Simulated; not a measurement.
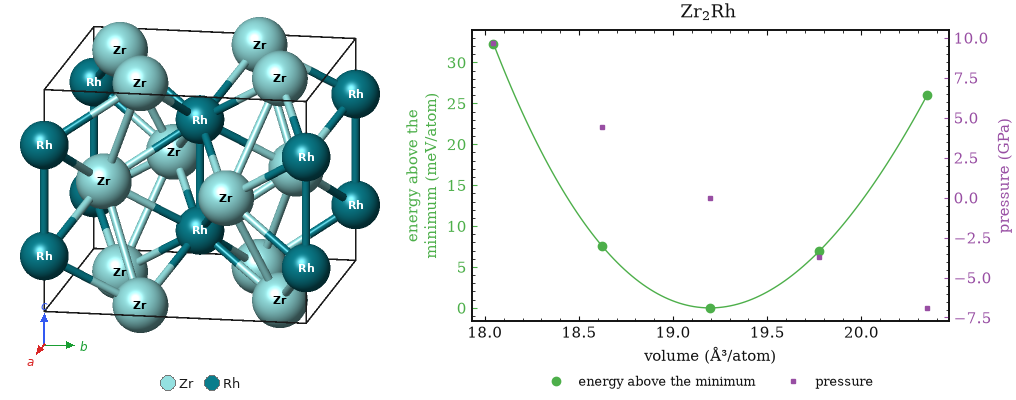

The picture above shows the energy above the minimum and pressure against volume for Zr₂Rh, space group I4/mcm (No. 140). The conventional cell is drawn beside the plot.

Structure:
```xyz
6
Lattice="-3.2259 3.2259 2.7670 3.2259 -3.2259 2.7670 3.2259 3.2259 -2.7670" Properties=species:S:1:pos:R:3 pbc="T T T"
Zr    1.0561    4.2821    0.0000
Zr    2.1698    1.0561    0.0000
Zr    2.1698   -1.0561    2.7670
Zr    1.0561    2.1698    2.7670
Rh    0.0000    0.0000    1.3835
Rh    0.0000    0.0000    4.1505
```

Calculation: third-order Birch-Murnaghan fit to density functional energies at scaled volumes of the given relaxed cell, shape and atoms relaxed at each volume; energies count from the fitted minimum; plane waves with PAW datasets, Γ-centred k mesh. Level: PBEsol, no spin polarisation.

wave cutoff 420 eV; k mesh 8×8×8; occupations Gaussian; smearing width 0.1 eV.

### What equilibrium volume and bulk modulus follow from the curve?

A third-order Birch–Murnaghan fit gives V0 = 19.20 Å³/atom, B0 = 134 GPa and B′ = 4.6.

### Read off the course of the pressure.

It falls from 9.65 GPa at volume 18.045 Å³/atom to −6.90 GPa at 20.349 Å³/atom, and changes sign near 19.19 Å³/atom.

The computed values:

| volume (Å³/atom) | energy above the minimum (meV/atom) | pressure (GPa) |
| --- | --- | --- |
| 18.045 | 32.3 | 9.65 |
| 18.621 | 7.6 | 4.40 |
| 19.197 | 0.0 | −0.02 |
| 19.773 | 6.9 | −3.71 |
| 20.349 | 26.0 | −6.90 |

Wall time of the runs with 6 atoms in the input, where recorded: PBEsol fixed-volume relaxation (4 runs), 86 s to 1.7 min each; PBEsol cell relaxation, 2.3 min. They ran on one thread of Arm Neoverse V1. Launch command: `dft run input.yaml --threads 1 --pin off --max-ram 2560MiB --backend cpu --events-out ev --progress --plain --runs-dir out`. Each time covers all that its run computed. The hosts were shared, and the program was a development build.
